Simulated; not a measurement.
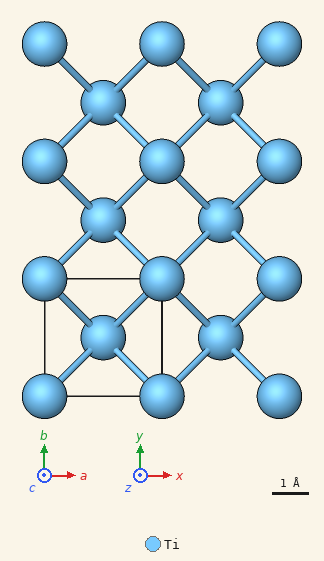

Solid Ti (Im-3m): the cell is strained equally along x and y and separately along z, with the atoms kept at their fractional coordinates. x, y and z are the Cartesian axes of the input. The picture shows the reference cell. Style: ball-and-stick. Shown: the conventional cell (2 times the calculation's cell), repeated 2 × 3 × 2 with one cell outlined, along the c axis. Lengths and directions refer to the drawn axes.

Method: DFT PBE, scalar-relativistic, plane waves, PAW. (plane-wave cutoff 420 eV; k-point mesh 14 × 14 × 14; occupations gaussian; smearing width 0.15 eV; no spin polarisation). Energies (free energies at the smearing named) are counted from the cell as listed in its source, which wasn't relaxed.

Input file:
```yaml
crystal:
  lattice:
    - [-1.641, 1.641, 1.641]
    - [1.641, -1.641, 1.641]
    - [1.641, 1.641, -1.641]
  atoms:
    - { symbol: Ti, position: [0.0, 0.0, 0.0] }
basis:
  ecutwfc: 420
kpoints:
  mp_grid: { grid: [14, 14, 14] }
hamiltonian:
  xc: pbe
scf:
  occupations: { method: gaussian, width: 0.15 }
output:
  forces: true
  stress: true
  eigenvalues: true
```

Command:
```bash
dft run input.yaml --threads 1 --pin off --max-ram 2560MiB --backend cpu --events-out ev --progress --plain --runs-dir out
```

> What energies does the calculation give on a grid with rows −0.080, −0.040, 0.000, 0.040, 0.080 and columns −0.080, −0.040, 0.000, 0.040, 0.080 (strain along x and y; strain along z)?

Rows: strain along x and y; columns: strain along z; values in meV/atom.

```tsv
	−0.080	−0.040	0.000	0.040	0.080
−0.080	319	207	120	55	8
−0.040	118	56	16	−6	−12
0.000	12	−3	0	17	46
0.040	−13	11	52	103	163
0.080	33	84	154	235	321
```

In pairs of (strain along x and y; strain along z): the lowest computed point lies at (0.040, −0.080) (−13 meV/atom), the highest at (0.080, 0.080) (321 meV/atom). It lies on the edge of the grid, so the true minimum may be outside the range scanned. The pressure runs from −17.1 GPa at (0.080, 0.080) to 34.5 GPa at (−0.080, −0.080).

Cost: 25 of the runs behind this (PBE single point) took 1 to 3.1 s of wall time each (median 2.1 s), on one thread of Intel Xeon at 2.7 GHz. The hosts were shared, and the program was a development build.
